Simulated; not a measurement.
## MgO: a changed input and its effect

System: MgO (Fm-3m, 2 atoms in the cell).
Method of run 1: DFT PBE, scalar-relativistic, plane waves, PAW, no spin polarisation.

The structure derives from a Materials Project entry. Text and figures count atoms from 1; the logs count them from 0 in places.

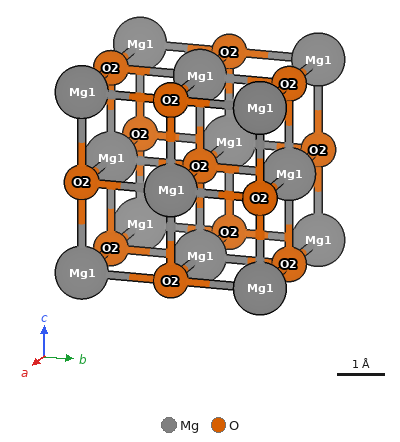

**Figure 1.** The structure as given in the input (ball-and-stick view of the cell 4 times as large as that of the calculation, set on its symmetry axes, seen slightly off an axis; atoms are numbered from 1 in the order of the input).

**Input file, run 1**
```yaml
crystal:
  lattice:
    - [0.0, 2.0221875937, 2.0221875937]
    - [2.0221875937, 0.0, 2.0221875937]
    - [2.0221875937, 2.0221875937, 0.0]
  atoms:
    - { symbol: Mg, position: [0.0, 0.0, 0.0] }
    - { symbol: O, position: [0.5, 0.5, 0.5] }
basis:
  ecutwfc: 420
kpoints:
  mp_grid: { grid: [10, 10, 10] }
hamiltonian:
  xc: pbe
scf:
  occupations: { method: gaussian, width: 0.02 }
output:
  forces: true
  stress: true
  eigenvalues: true
  write_density: true
  write_potential: true
  elf: true
  volumetric_format: npy
relax:
  adjacent_minimum: "off"
  f_tol: 0.008
  max_steps: 50
  cell: { stress_tol: 0.08, p_target: 30.0 }
```

Command:
```bash
dft run input.yaml --threads 1 --pin off --max-ram 2560MiB --backend cpu --events-out ev --progress --plain --runs-dir out
```

Hardware: 1 thread of Intel Xeon (Sapphire Rapids), 64 GiB of memory available, shared host.

**Output, shortened to warnings, some set-up lines, iterations and results (run 1)**
```
Basis set: ecut = 420 eV, 331 PW (Γ), exchange–correlation on 40×40×40 points (8 copies of the dense FFT grid, shifted against one another)
Symmetry: 48 space group operations
k-points: 47 of 1000
Initial density: superposition of atomic densities (neutral atoms: chi_scale 0, normalization atom), corrected by the library's trained network
[...]
SCF iter   1: F=—  HF=-2493.909600 eV  |F-HF|=—  |Δ(HF+E_count)|=         —  Δρ=1.61e-3  dr2=3.29e-4  ethr=1.77e-3  ⟨swp⟩=5.9  Hψ=3344  notcnv=0
SCF iter   2: F=—  HF=-2493.910223 eV  |F-HF|=—  |Δ(HF+E_count)|=   6.23e-4  Δρ=6.39e-4  dr2=2.09e-5  ethr=2.06e-6  ⟨swp⟩=3.1  Hψ=1510  notcnv=0
SCF iter   3: F=—  HF=-2493.910256 eV  |F-HF|=—  |Δ(HF+E_count)|=   3.30e-5  Δρ=2.66e-4  dr2=3.52e-6  ethr=1.30e-7  ⟨swp⟩=2.2  Hψ=762  notcnv=0
SCF iter   4: F=—  HF=-2493.910272 eV  |F-HF|=—  |Δ(HF+E_count)|=   1.61e-5  Δρ=8.45e-5  dr2=5.62e-7  ethr=2.20e-8  ⟨swp⟩=2.0  Hψ=940  notcnv=0
SCF iter   5: F=—  HF=-2493.910272 eV  |F-HF|=—  |Δ(HF+E_count)|=   7.92e-8  Δρ=4.47e-5  dr2=1.68e-7  ethr=3.52e-9  ⟨swp⟩=1.2  Hψ=590  notcnv=0
[... 15 lines ...]
SCF iter   3: F=—  HF=-2493.919904 eV  |F-HF|=—  |Δ(HF+E_count)|=   2.19e-8  Δρ=1.54e-5  dr2=3.00e-8  ethr=1.78e-10  ⟨swp⟩=2.4  Hψ=856  notcnv=0
SCF iter   4: F=—  HF=-2493.919904 eV  |F-HF|=—  |Δ(HF+E_count)|=   8.80e-9  Δρ=2.01e-6  dr2=4.72e-10  ethr=1.78e-10  ⟨swp⟩=2.0  Hψ=697  notcnv=0
SCF iter   5: F=-2493.919904 eV  HF=-2493.919904 eV  |F-HF|=1.00e-11  |Δ(HF+E_count)|=  1.93e-10  Δρ=2.84e-7  dr2=6.57e-12  ethr=1.00e-12  ⟨swp⟩=4.6  Hψ=2734  notcnv=0
SCF 4 converged in 5 iterations: F = -2493.919904 eV  dr2 = 6.57e-12
relax step   4: F+E_penalty+E_count = -2493.91990383 eV  Δ(F+E_penalty+E_count) = -2.203e-4 eV  max|allowed force component| = 4.388e-30 eV/Å  Δτ_max = 0.0000 Å  P = +30.022 …
basis re-selected at this cell: Δ(F+E_penalty+E_count) = -2.203e-4 eV, ΔP = +0.021 GPa vs the last step (what re-selecting the basis moved, of the pressure what is left beyond the Pulay correction that the steps carried, after the strain that the cell walked since its last selection, with what the …
SCF converged after 5 iterations
Free energy (F): -2493.919904 eV
Harris-Foulkes:  -2493.919904 eV  (|F-HF|=1.00e-11)
Internal energy: -2493.919904 eV  (E = F + TS)
E sigma→0 (E₀):  -2493.919904 eV
Fermi energy:    12.699678 eV
--- Per-component energies (eV) ---
  E_band       = -266.480451
  E_kinetic    = 259.574358
  E_local      = -1526.662198  (includes V_loc(G=0)·N_el)
  E_nonlocal   = 143.109999
  E_hartree    = 527.754008
  E_xc         = -106.438538
  E_vxc        = -136.500897  (∫ρ·V_xc dr)
  E_paw        = -449.802318  (= ΣΔE_a)
  E_vpaw       = -61.512324  (= ΣTr[D̂ρ^β])
  E_aug_tail   = 0.002532  (compensation charges beyond the density's cutoff)
  E_ewald      = -1341.457746
  E_smearing   = -0.000000  (= −TS)
  E_closure    = 0.000000  (closes the sum)
  Σ components = -2493.919904   (vs F -2493.919904, Δ=0.00e0)
--- Forces (eV/Å), atoms counted from 1 ---
  atom   1  Mg    -0.00000000     0.00000000    -0.00000000
  atom   2  O      0.00000000    -0.00000000    -0.00000000
  max |Σ_I F_I| component: 8.05e-30 eV/Å
--- Stress (GPa, compression-positive) ---
       30.021916      -0.000000      -0.000000
       -0.000000      30.021916      -0.000000
       -0.000000      -0.000000      30.021916
  P = ⅓ Tr σ = 30.0219 GPa (300.219 kbar)
--- Relaxed structure (3 steps of the walk, 3 accepted, 1 SCFs on fresh bases) ---
  F+E_penalty+E_count = -2493.91990383 eV   max|allowed force component| = 4.388e-30 eV/Å   (the final SCF, on the basis selected at the relaxed cell)
  cell:  # Å, volume = 16.5891 Å³
    - [-1.6337036580471485e-33, 2.0242502831212055, 2.0242502831212055]
    - [2.0242502831212055, -6.560291492353071e-34, 2.0242502831212055]
    - [2.0242502831212055, 2.0242502831212055, -6.592137567558668e-34]
  atoms:
    - { symbol: Mg, position: [2.0926741296732176e-37, -2.402699926682217e-37, -3.3327773177226083e-37] }
    - { symbol: O, position: [0.5, 0.5, 0.5] }
```

For run 2 the input was changed thus:
```diff
-  mp_grid: { grid: [10, 10, 10] }
+  mp_grid: { grid: [5, 5, 5] }
+  dispersion: d3bjatm
-  write_density: true
-  write_potential: true
-  elf: true
-  volumetric_format: npy
```

What does this change do to the results?

The total energies belong to different models, so their difference says nothing on which is more stable or more accurate. The gap on the mesh goes from 5.98 to 6.21 eV. The volume per atom goes from 8.29 to 8.13 Å³. The SCF takes 19 iterations over all geometry steps against 17. The irreducible k-points go from 47 to 10.

**Output, shortened to warnings, some set-up lines, iterations and results (run 2)**
```
Basis set: ecut = 420 eV, 331 PW (Γ), exchange–correlation on 40×40×40 points (8 copies of the dense FFT grid, shifted against one another)
Symmetry: 48 space group operations
k-points: 10 of 125
Initial density: superposition of atomic densities (neutral atoms: chi_scale 0, normalization atom), corrected by the library's trained network
[...]
SCF iter   1: F=—  HF=-2494.508464 eV  |F-HF|=—  |Δ(HF+E_count)|=         —  Δρ=1.45e-3  dr2=2.55e-4  ethr=1.77e-3  ⟨swp⟩=5.8  Hψ=706  notcnv=0
SCF iter   2: F=—  HF=-2494.508960 eV  |F-HF|=—  |Δ(HF+E_count)|=   4.96e-4  Δρ=5.81e-4  dr2=1.61e-5  ethr=1.60e-6  ⟨swp⟩=2.9  Hψ=308  notcnv=0
SCF iter   3: F=—  HF=-2494.508997 eV  |F-HF|=—  |Δ(HF+E_count)|=   3.64e-5  Δρ=2.56e-4  dr2=3.08e-6  ethr=1.01e-7  ⟨swp⟩=2.9  Hψ=196  notcnv=0
SCF iter   4: F=—  HF=-2494.509012 eV  |F-HF|=—  |Δ(HF+E_count)|=   1.54e-5  Δρ=8.52e-5  dr2=5.61e-7  ethr=1.93e-8  ⟨swp⟩=2.0  Hψ=200  notcnv=0
SCF iter   5: F=—  HF=-2494.509012 eV  |F-HF|=—  |Δ(HF+E_count)|=   1.04e-7  Δρ=4.74e-5  dr2=1.81e-7  ethr=3.51e-9  ⟨swp⟩=1.3  Hψ=137  notcnv=0
[... 17 lines ...]
SCF iter   3: F=—  HF=-2494.460845 eV  |F-HF|=—  |Δ(HF+E_count)|=   2.83e-7  Δρ=3.62e-5  dr2=3.59e-8  ethr=1.72e-9  ⟨swp⟩=2.0  Hψ=148  notcnv=0
SCF iter   4: F=—  HF=-2494.460846 eV  |F-HF|=—  |Δ(HF+E_count)|=   6.69e-8  Δρ=1.82e-6  dr2=1.58e-10  ethr=2.25e-10  ⟨swp⟩=2.0  Hψ=160  notcnv=0
SCF iter   5: F=-2494.460846 eV  HF=-2494.460846 eV  |F-HF|=6.09e-11  |Δ(HF+E_count)|=  4.96e-10  Δρ=5.98e-7  dr2=1.05e-11  ethr=1.00e-12  ⟨swp⟩=4.2  Hψ=391  notcnv=0
SCF 4 converged in 5 iterations: F = -2494.460846 eV  dr2 = 1.05e-11
relax step   4: F+E_penalty+E_count = -2494.46084555 eV  Δ(F+E_penalty+E_count) = +1.236e-3 eV  max|allowed force component| = 5.423e-30 eV/Å  Δτ_max = 0.0000 Å  P = +29.935 …
basis re-selected at this cell: Δ(F+E_penalty+E_count) = +1.236e-3 eV, ΔP = -0.116 GPa vs the last step (what re-selecting the basis moved, of the pressure what is left beyond the Pulay correction that the steps carried, after the strain that the cell walked since its last selection, with what the …
SCF converged after 5 iterations
Free energy (F): -2494.460846 eV
Harris-Foulkes:  -2494.460846 eV  (|F-HF|=6.09e-11)
Internal energy: -2494.460846 eV  (E = F + TS)
E sigma→0 (E₀):  -2494.460846 eV
Fermi energy:    13.099808 eV
--- Per-component energies (eV) ---
  E_band       = -261.842545
  E_kinetic    = 260.266759
  E_local      = -1513.752648  (includes V_loc(G=0)·N_el)
  E_nonlocal   = 143.169378
  E_hartree    = 523.279707
  E_xc         = -106.641767
  E_vxc        = -136.778398  (∫ρ·V_xc dr)
  E_paw        = -449.748449  (= ΣΔE_a)
  E_vpaw       = -61.309501  (= ΣTr[D̂ρ^β])
  E_aug_tail   = 0.002478  (compensation charges beyond the density's cutoff)
  E_ewald      = -1350.426152
  E_disp       = -0.610151  (pairwise vdW)
  E_smearing   = -0.000000  (= −TS)
  E_closure    = -0.000000  (closes the sum)
  Σ components = -2494.460846   (vs F -2494.460846, Δ=0.00e0)
--- Forces (eV/Å), atoms counted from 1 ---
  atom   1  Mg    -0.00000000     0.00000000    -0.00000000
  atom   2  O      0.00000000    -0.00000000    -0.00000000
  max |Σ_I F_I| component: 1.02e-29 eV/Å
--- Stress (GPa, compression-positive) ---
       29.934859      -0.000000      -0.000000
       -0.000000      29.934859      -0.000000
       -0.000000      -0.000000      29.934859
  P = ⅓ Tr σ = 29.9349 GPa (299.349 kbar)
--- Relaxed structure (3 steps of the walk, 3 accepted, 1 SCFs on fresh bases) ---
  F+E_penalty+E_count = -2494.46084555 eV   max|allowed force component| = 5.423e-30 eV/Å   (the final SCF, on the basis selected at the relaxed cell)
  cell:  # Å, volume = 16.2608 Å³
    - [-1.1846739976482248e-33, 2.0108068992999786, 2.0108068992999786]
    - [2.0108068992999786, -1.713318846061142e-33, 2.0108068992999786]
    - [2.0108068992999786, 2.0108068992999786, -4.522142679194836e-34]
  atoms:
    - { symbol: Mg, position: [-6.2005159400175766e-37, 8.680722315981298e-37, 9.92082550396316e-37] }
    - { symbol: O, position: [0.5, 0.5, 0.5] }
```

**The two runs side by side**

| quantity | run 1 | run 2 |
| --- | --- | --- |
| outcome | converged | converged |
| free energy per atom (eV) | −1246.9600 | −1247.2304 |
| gap on the mesh (eV) | 5.98 | 6.21 |
| pressure (GPa) | 30.02 | 29.93 |
| volume per atom (Å³) | 8.29 | 8.13 |
| largest force (eV/Å) | 0.000 | 0.000 |
| SCF iterations | 17 | 19 |
| irreducible k-points | 47 | 10 |
| wall time (shared host) | 2.1 s | 2.6 s |

For run 1: The cell was relaxed to the target pressure of the input; what is minimised is then the enthalpy E + pV. For run 2: These settings are looser than, or depart from, a standard set-up, so the numbers are not reference values for this system.
